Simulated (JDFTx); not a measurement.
System: rocksalt NbC, space group Fm-3m (No. 225), 2 atoms in the primitive cell. The cell is scaled at fixed shape and fractional positions; at the middle volume, cubic a = 4.469 Å. Computed with JDFTx: PBEsol, PseudoDojo-SR-PBEsol-0.4.1-standard with smoothed tails, no spin polarisation, no spin-orbit coupling, 10×10×10 k mesh, 1116 eV cutoff, Fermi-Dirac smearing of 0.05 eV.

It is a metal. At 11.16 Å³/atom some levels near the Fermi level are L double above at +2.21 eV, X single above at +2.07 eV and X double below at −1.23 eV (named by k point, degeneracy and side).

How does each level move against the Fermi level from 10.49 Å³/atom to 11.83 Å³/atom?

L double above goes from +2.43 to +2.00 eV, X single above goes from +2.28 to +1.87 eV and X double below stays near −1.23 eV.

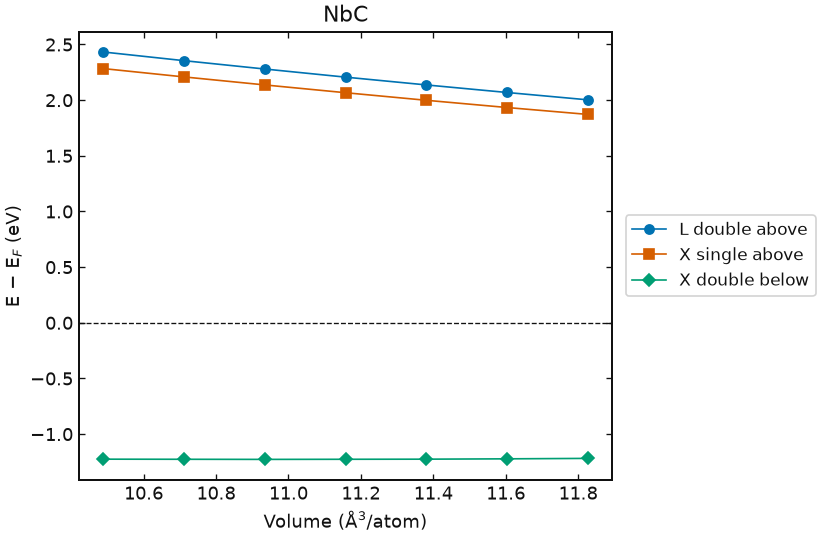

Levels at named k points against volume, from the Fermi level of each run. Each is named by its point, its degeneracy (spin aside) and its side of the Fermi level at the middle volume, where it is the nearest level on that side.

| volume | L double above (eV) | X single above (eV) | X double below (eV) |
| --- | --- | --- | --- |
| 10.49 Å³/atom | 2.43 | 2.28 | −1.23 |
| 10.71 Å³/atom | 2.35 | 2.21 | −1.23 |
| 10.93 Å³/atom | 2.28 | 2.14 | −1.23 |
| 11.16 Å³/atom | 2.21 | 2.07 | −1.23 |
| 11.38 Å³/atom | 2.14 | 2.00 | −1.23 |
| 11.60 Å³/atom | 2.07 | 1.93 | −1.22 |
| 11.83 Å³/atom | 2.00 | 1.87 | −1.22 |

The k mesh is thin for a metal, so its Fermi level is uncertain. The Fermi level is that of this mesh and smearing. The pressure runs from 18 to −19 GPa along the series.

Wall time of the runs with 2 atoms in the input: PBEsol equation of state (6 runs), 34 to 40 s each; PBEsol single point, 42 s. They ran on one thread of Intel Xeon Platinum 8488C (Sapphire Rapids). Launch command: `jdftx -c 1 -i NbC.in -o NbC.out`. This isn't a like-for-like benchmark. The hosts were shared with other jobs, which can slow a run.
